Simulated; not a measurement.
# PtTe2: 6 runs along one coordinate

System: PtTe2 (P-3m1, 3 atoms in the cell).
Method: DFT PBEsol, scalar-relativistic, plane waves, PAW, no spin polarisation.

The 6 runs differ only in the geometry, by a shift of atoms along one path in a fixed cell. The shift s is measured from run 4: Te2 moves along the Cartesian direction (0.00, 0.00, 1.00), and Te1 with it in fixed proportion. The structure derives from an entry of the Crystallography Open Database.

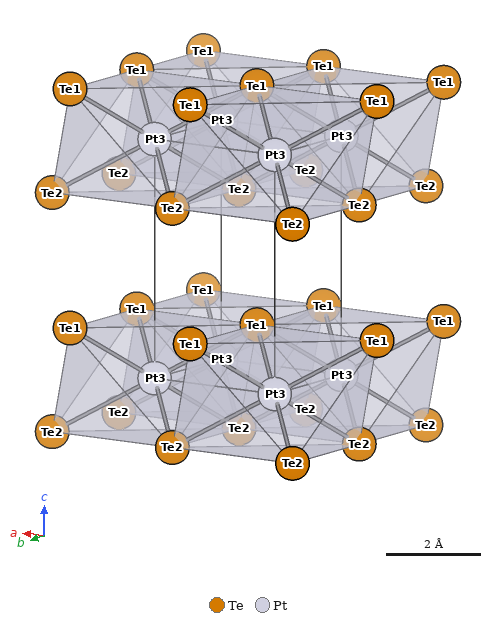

Figure 1. The structure of run 4 (polyhedral view of the cell of the calculation, seen at an oblique angle; polyhedra are completed across the faces of the cell; atoms are numbered from 1 in the order of the input).

**Input of run 4**
```yaml
crystal:
  lattice:
    - [4.044568899, 0.0, 0.0]
    - [-2.0222844495, 3.5026994139, 0.0]
    - [0.0, 0.0, 5.1374274784]
  atoms:
    - { symbol: Te, position: [0.3333333333, 0.6666666667, 0.2410633485] }
    - { symbol: Te, position: [0.6666666667, 0.3333333333, 0.7589366515] }
    - { symbol: Pt, position: [0.0, 0.0, 0.0] }
basis:
  ecutwfc: 420
kpoints:
  mp_grid: { grid: [12, 12, 8] }
hamiltonian:
  xc: pbesol
scf:
  occupations: { method: gaussian, width: 0.15 }
output:
  forces: true
  stress: true
  eigenvalues: true
```

Command:
```bash
dft run input.yaml --threads 1 --pin off --max-ram 2048MiB --backend cpu --events-out ev --progress --plain --runs-dir out
```

Run 2 differs from it as follows:
```diff
-    - { symbol: Te, position: [0.3333333333, 0.6666666667, 0.2410633485] }
-    - { symbol: Te, position: [0.6666666667, 0.3333333333, 0.7589366515] }
+    - { symbol: Te, position: [0.3333333333, 0.6666666667, 0.3039352823] }
+    - { symbol: Te, position: [0.6666666667, 0.3333333333, 0.6960647177] }
```

**Results, with one run withheld**

| run | shift s of Te2 (Å) | free energy per atom, from the lowest run given (meV) | pressure (GPa) | force along the path (eV/Å) |
| --- | --- | --- | --- | --- |
| 1 | −0.4307 | 298.82 | −4.32 | 6.441 |
| 2 | −0.3230 | ? | ? | ? |
| 3 | −0.2154 | 0.00 | −3.51 | 2.118 |
| 4 | 0.0000 | 6.84 | 5.35 | −2.651 |
| 5 | 0.1076 | 153.85 | 12.38 | −5.571 |
| 6 | 0.2153 | 400.79 | 20.59 | −8.253 |

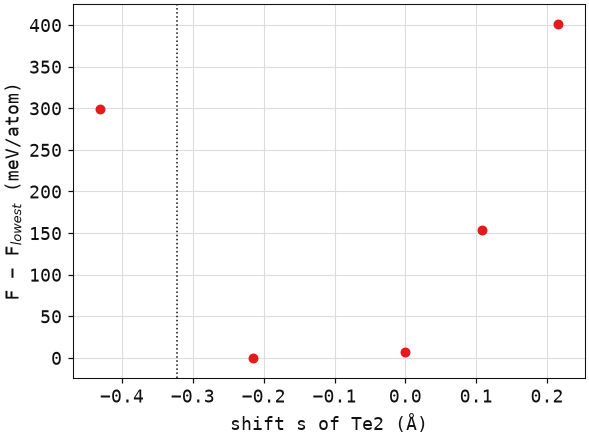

Figure 2. Free energy per atom of the runs given; the dotted line marks run 2.

Estimate the energy of run 2 from the others.

A cubic polynomial in the coordinate, fitted to the 5 runs given, misses them by at most 1.73 meV per atom. With x = s + 0.0646, it reads F = −31.133 + 356 x + 3895.9 x² + 1258.8 x³ (meV per atom). At run 2 it gives 115.29 meV per atom, and the run itself gives 111.07. The slope of the fit gives a force −dF/ds of 4.216 eV/Å along the path (summed over the atoms that move), and the printed forces give 4.102 eV/Å. The fit has its minimum at s = −0.1113 Å.

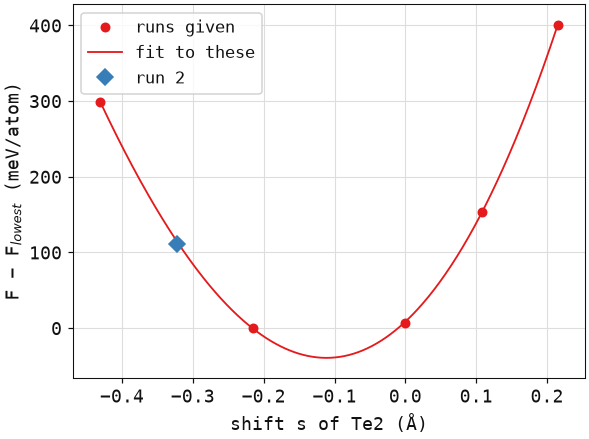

Figure 3. The fit and the withheld run.

**Output, shortened to warnings, some set-up lines, iterations and results (run 2)**
```
Basis set: ecut = 420 eV, 1409 PW (Γ), exchange–correlation on 60×60×72 points (8 copies of the dense FFT grid, shifted against one another)
Symmetry: 12 space group operations
k-points: 131 of 1152
Initial density: superposition of atomic densities (neutral atoms: chi_scale 0, normalization atom), corrected by the library's trained network
[...]
SCF iter   1: F=—  HF=-26187.636720 eV  |F-HF|=—  |Δ(HF+E_count)|=         —  Δρ=5.78e-3  dr2=2.90e-2  ethr=1.77e-3  ⟨swp⟩=6.0  Hψ=16498  notcnv=0
SCF iter   2: F=—  HF=-26187.631305 eV  |F-HF|=—  |Δ(HF+E_count)|=   5.41e-3  Δρ=2.67e-3  dr2=7.07e-3  ethr=5.80e-5  ⟨swp⟩=1.9  Hψ=5301  notcnv=0
SCF iter   3: F=—  HF=-26187.629940 eV  |F-HF|=—  |Δ(HF+E_count)|=   1.36e-3  Δρ=5.64e-4  dr2=2.51e-4  ethr=1.41e-5  ⟨swp⟩=2.0  Hψ=4707  notcnv=0  defer=2
SCF iter   4: F=—  HF=-26187.629927 eV  |F-HF|=—  |Δ(HF+E_count)|=   1.38e-5  Δρ=1.67e-4  dr2=3.58e-5  ethr=5.02e-7  ⟨swp⟩=2.1  Hψ=6673  notcnv=0  defer=2
SCF iter   5: F=—  HF=-26187.629921 eV  |F-HF|=—  |Δ(HF+E_count)|=   5.17e-6  Δρ=5.90e-5  dr2=3.96e-6  ethr=7.15e-8  ⟨swp⟩=2.3  Hψ=4899  notcnv=0  defer=2
SCF iter   6: F=—  HF=-26187.629922 eV  |F-HF|=—  |Δ(HF+E_count)|=   6.19e-7  Δρ=1.82e-5  dr2=4.40e-7  ethr=7.91e-9  ⟨swp⟩=2.0  Hψ=5272  notcnv=0  defer=2
SCF iter   7: F=-26187.629922 eV  HF=-26187.629922 eV  |F-HF|=5.98e-9  |Δ(HF+E_count)|=   5.10e-9  Δρ=3.75e-6  dr2=1.36e-8  ethr=2.00e-10  ⟨swp⟩=7.5  Hψ=16947  notcnv=0
SCF 1 converged in 7 iterations: F = -26187.629922 eV  dr2 = 1.36e-8
SCF converged after 7 iterations
Free energy (F): -26187.629922 eV
Harris-Foulkes:  -26187.629922 eV  (|F-HF|=5.98e-9)
Internal energy: -26187.616358 eV  (E = F + TS)
E sigma→0 (E₀):  -26187.623140 eV
Entropy (-TS):   -0.013564 eV (-4.521 meV/atom)
Fermi energy:    13.523522 eV
--- Per-component energies (eV) ---
  E_band       = -690.954106
  E_kinetic    = 999.651635
  E_local      = -4142.756064  (includes V_loc(G=0)·N_el)
  E_nonlocal   = -412.528637
  E_hartree    = 2214.170533
  E_xc         = -507.233897
  E_vxc        = -510.988335  (∫ρ·V_xc dr)
  E_paw        = -18486.438914  (= ΣΔE_a)
  E_vpaw       = -1052.676623  (= ΣTr[D̂ρ^β])
  E_aug_tail   = -0.000257  (compensation charges beyond the density's cutoff)
  E_ewald      = -5853.517368
  E_core_change = 1.036612  (= ΣΔE_core)
  E_smearing   = -0.013564  (= −TS)
  E_closure    = 0.000000  (closes the sum)
  Σ components = -26187.629922   (vs F -26187.629922, Δ=0.00e0)
--- Forces (eV/Å), atoms counted from 1 ---
  atom   1  Te    -0.00000000    -0.00000000    -2.05111825
  atom   2  Te     0.00000000     0.00000000     2.05111825
  atom   3  Pt    -0.00000000     0.00000000     0.00000000
  max |Σ_I F_I| component: 1.05e-30 eV/Å
--- Stress (GPa, compression-positive) ---
       -4.681541      -0.000000      -0.000000
       -0.000000      -4.681541       0.000000
       -0.000000       0.000000      -5.748838
  P = ⅓ Tr σ = -5.0373 GPa (-50.373 kbar)
```

Notes: Spin–orbit coupling is left out, which matters for Pt.

Timing: 6 timed runs behind this (PBEsol single point; inputs of 3 atoms) needed 11 s of wall time each, on one thread of Arm Neoverse V2. The hosts were shared with other jobs. The program was a development build.
